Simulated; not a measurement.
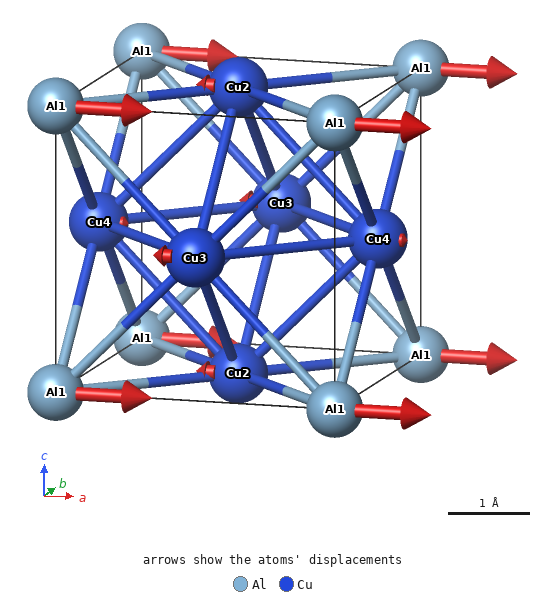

One vibrational mode of crystalline AlCu₃ at the zone centre. The red arrows are the displacements of the atoms (eigenvector over the root of the mass), of arbitrary overall length and sign. A ball-and-stick model of the cell of the calculation, seen slightly off an axis.

Method: DFT PBEsol, scalar-relativistic, plane waves, PAW.

Input file:
```yaml
crystal:
  lattice:
    - [3.6324202687, 0.0, 0.0]
    - [0.0, 3.6324202687, 0.0]
    - [0.0, 0.0, 3.6324202687]
  atoms:
    - { symbol: Al, position: [0.0, 0.0, 0.0] }
    - { symbol: Cu, position: [0.5, 0.5, 0.0] }
    - { symbol: Cu, position: [0.5, 0.0, 0.5] }
    - { symbol: Cu, position: [0.0, 0.5, 0.5] }
basis:
  ecutwfc: 420
kpoints:
  mp_grid: { grid: [12, 12, 12] }
hamiltonian:
  xc: pbesol
scf:
  occupations: { method: fermi_dirac, width: 0.15 }
output:
  eigenvalues: true
phonons:
  method: dfpt
  eigenvectors: true
```

Run as
```bash
dft run input.yaml --threads 1 --pin off --max-ram 3072MiB --backend cpu --events-out ev --progress --plain --runs-dir out
```

The frequencies depend somewhat on the k-mesh and the smearing.

**What mode is this, and where does it lie in the spectrum?**

This is the T₁u mode (triply degenerate; one member of the set is drawn) at 303 cm⁻¹, the highest optical level, infrared-active by symmetry. All motion is along a; the kinetic energy is shared as Al 75 %, Cu 25 %. In this calculation the crystal has no gap, so free carriers would screen its infrared response.

A run of the PBEsol phonon calculation behind this took 5.6 min (wall time) on one thread of Arm Neoverse V1, with a peak memory of 2 GiB. The host was shared, so the time is rough. The program was a development build.
